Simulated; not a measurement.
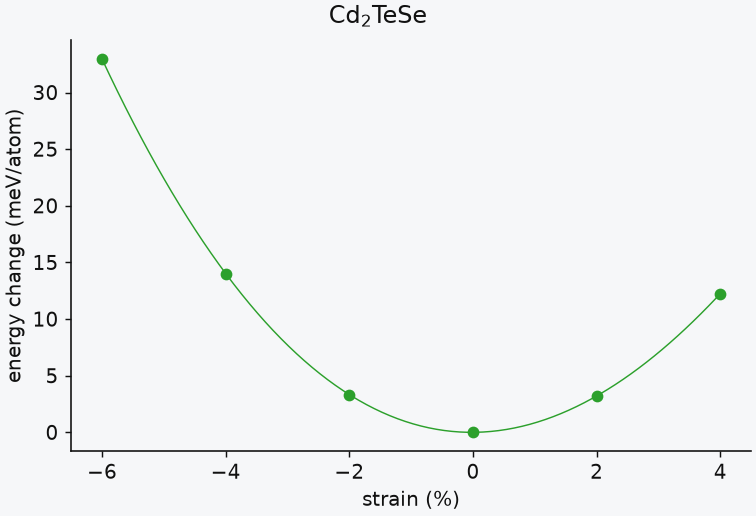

Caption: Energy change against strain for Cd₂TeSe, space group P-4m2 (No. 115).

The energy rises on both sides of the starting structure, which is therefore a minimum along this path. The energy change is 32.95 meV/atom at strain −6 % and 12.24 meV/atom at 4 %; the lowest computed point is at strain 0 % (0.00 meV/atom), and no other minimum shows among the points.

How it was computed, with an electronic-structure code: energy, stress and cell of a relaxed crystal along a series of strains, atoms and what the cell freedom names relaxed within the symmetry; plane waves with PAW datasets, Γ-centred k mesh; energies extrapolated to zero smearing. Level: PBE, no spin polarisation.

wave cutoff 420 eV; k mesh 8×8×6; occupations Gaussian; smearing width 0.02 eV; strain kind biaxial in the ab plane; cell freedom length and tilt of c free.

Cell as given: a = 4.536 Å, b = 4.536 Å, c = 6.394 Å, α = 90.00°, β = 90.00°, γ = 90.00°; 4 atoms.

Limits of the calculation: a crossing between the sampled k points may be missed.

Input of one of the runs behind the figure:
```
crystal:
  lattice:
    - [4.5363791804, 0.0, 0.0]
    - [0.0, 4.5363791804, 0.0]
    - [0.0, 0.0, 6.3938816156]
  atoms:
    - { symbol: Cd, position: [0.5, 0.0, 0.7671412745] }
    - { symbol: Cd, position: [0.0, 0.5, 0.2328587255] }
    - { symbol: Te, position: [0.0, 0.0, 0.5] }
    - { symbol: Se, position: [0.5, 0.5, 0.0] }
basis:
  ecutwfc: 420
kpoints:
  mp_grid: { grid: [8, 8, 6] }
hamiltonian:
  xc: pbe
scf:
  occupations: { method: gaussian, width: 0.02 }
output:
  forces: true
  stress: true
  eigenvalues: true
```

Command:
```bash
dft run input.yaml --threads 1 --pin off --max-ram 2560MiB --backend cpu --events-out ev --progress --plain --runs-dir out
```

Wall time of the runs with 4 atoms in the input: PBE single point, 32 s; PBE cell relaxation (5 runs), 2.3 to 3.5 min each. They ran on one thread of Arm Neoverse V1. This isn't a like-for-like benchmark. The hosts were shared, and the program was a development build.
